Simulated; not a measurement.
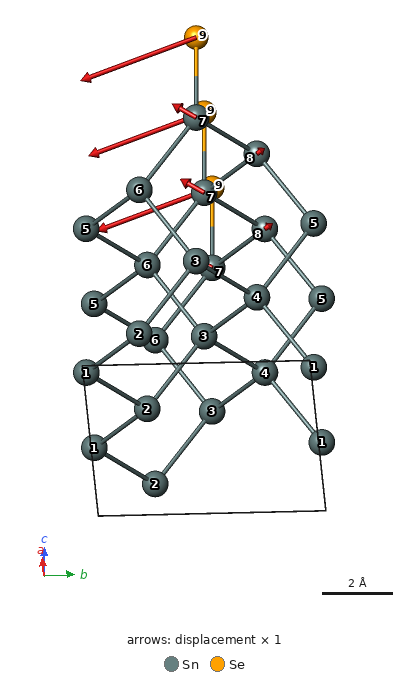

A constrained relaxation of a slab of composition Sn8Se (cut from the Fd-3m phase). The starting structure is drawn; red arrows show the displacements, at their true length.

The picture is a ball-and-stick view of the 2 × 1 repeat of the cell, outlined in the plane, without the vacuum, seen from a free direction.

Case: Se put at a top Sn site. The slab is the (1 1 0) face of Sn with Se on it. 4 atoms are held fixed.

The calculation used DFT PBEsol, scalar-relativistic, plane waves, PAW.

Input file:
```yaml
crystal:
  lattice:
    - [4.6255804189, 0.0, 0.0]
    - [0.0, 6.5415585623, 0.0]
    - [0.0, 0.0, 25.9383706284]
  atoms:
    - { symbol: Sn, position: [0.5, 0.0, 0.3276998437] }
    - { symbol: Sn, position: [0.0, 0.25, 0.3276998437] }
    - { symbol: Sn, position: [0.0, 0.5, 0.416864666] }
    - { symbol: Sn, position: [0.5, 0.75, 0.416864666] }
    - { symbol: Sn, position: [0.5, -0.0008212276, 0.5077593911] }
    - { symbol: Sn, position: [0.0, 0.2508212276, 0.5077593911] }
    - { symbol: Sn, position: [0.0, 0.5006201608, 0.5966396198] }
    - { symbol: Sn, position: [0.5, 0.7493798392, 0.5966396198] }
    - { symbol: Se, position: [0.0, 0.5006201608, 0.6968772191] }
basis:
  ecutwfc: 420
kpoints:
  mp_grid: { grid: [6, 5, 1] }
hamiltonian:
  xc: pbesol
scf:
  occupations: { method: gaussian, width: 0.1 }
output:
  forces: true
  eigenvalues: true
  write_density: true
  write_potential: true
  elf: true
  volumetric_format: npy
relax:
  adjacent_minimum: "off"
  f_tol: 0.03
  max_steps: 70
  constraints: [{ sites: [0, 1, 2, 3] }]
efield:
  axis: 3
  dipole_correction: true
  ramp_width: 0.04
```

Command:
```bash
dft run input.yaml --threads 2 --pin off --max-ram 5120MiB --backend cpu --events-out ev --progress --plain --runs-dir out
```

Q: Atoms of which element are displaced furthest, and by how much?

A: Selenium: up to 3.60 Å, against 0.85 Å for tin.

Q: What happened in the run?

A: Over 22 geometry steps the energy falls by 1.376 eV per cell of the calculation. The largest force component left free by the constraints goes from 1.2 to 0.019 eV/Å. The largest move is that of Se9, 3.60 Å at 68° to the normal (−c side). By element the largest moves are Se 3.60 Å, Sn 0.85 Å. The cell doesn't change. Among the contacts that change: Sn8–Se9 6.022 → 2.882 Å, Sn7–Sn8 2.828 → 3.473 Å, Sn7–Se9 2.600 → 2.755 Å, Sn5–Sn8 2.826 → 2.933 Å. New near contacts form: Sn8–Se9 (6.02 → 2.88 Å). Among the angles between lasting bonds that change: Sn6–Sn7–Se9 144.7° → 89.4°, Sn3–Sn6–Sn7 110.0° → 128.7°, Sn5–Sn6–Sn7 109.6° → 101.6°. Cost: 14 min on 2 threads of Arm Neoverse V2, with other jobs on the host, peak memory 1.4 GiB.

Limits of the set-up: the periodic images lie only 4.6 Å apart, so the values are limited by the cell's size.
